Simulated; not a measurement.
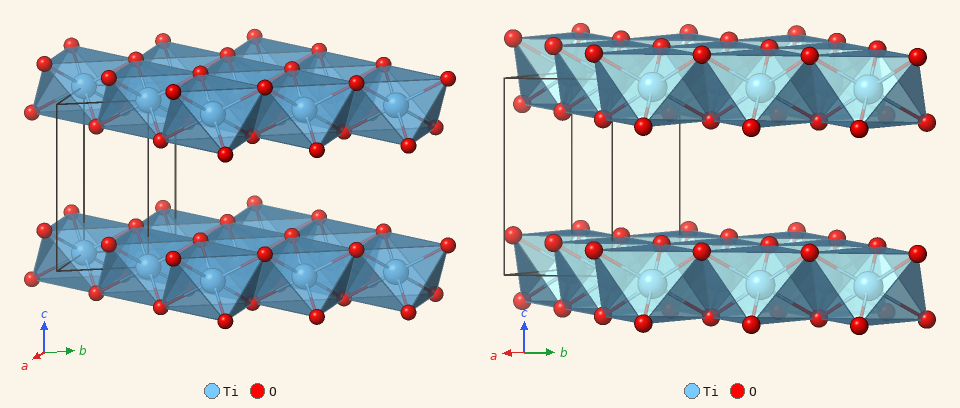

Polyhedra are drawn about Ti (bonds: O–Ti below 2.2 Å); other atoms are plain spheres. Two views of the same piece.

The compound is TiO₂ (space group P-3m1, No. 164), taken as the geometry relaxed with DFT PBE, scalar-relativistic, plane waves, PAW.

Sharing among the drawn polyhedra:

```
site       polyhedron  corner-sharing neighbours  edge-sharing  face-sharing  bond (Å)
  Ti  TiO6 octahedron                          0             6             0      1.98
```

They form layers of edge-sharing octahedra parallel to (001).

Run time: the PBE cell relaxation behind this took 36 s of wall time on one thread of Intel Xeon Platinum 8488C (Sapphire Rapids). Shared host; development build.
